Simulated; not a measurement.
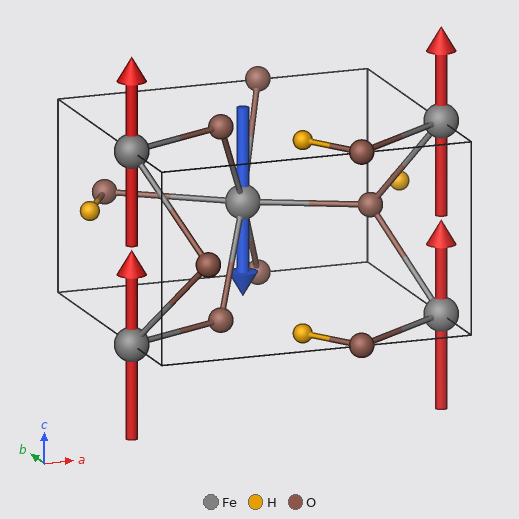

A ball-and-stick picture of a crystal structure, seen slightly off an axis. The simulation cell is drawn as a box. Arrows are the site magnetic moments above 0.25 μB (those induced on non-metal atoms are left out); longer means larger, in their computed directions (spin part only); red points roughly along the largest moment (counted as +), blue roughly against it and purple across it.

This is the state reached for FeHO2. The calculation used DFT, PAW plane waves, r2SCAN, spin-orbit, with wavefunction cutoff 500 eV, a 4×4×6 sampling of the Brillouin zone, Fermi-Dirac smearing of 0.1 eV, spinor wavefunctions.

> Name the magnetic order and give the moments.

Antiferromagnetic (within this cell). Site moments: 1 Fe +3.9 μB and 1 Fe −3.9 μB. The net spin moment of the whole cell is 0.0 μB.

The model is a structure as deposited in the Crystallography Open Database, scaled to 99.6 % of the listed volume; its atoms and cell weren't optimised. A calculation with the program used it as input.

Timing: the run behind this (8 atoms in its input) took 94 s of wall time on 4 threads (processor not recorded). The program was a development build.
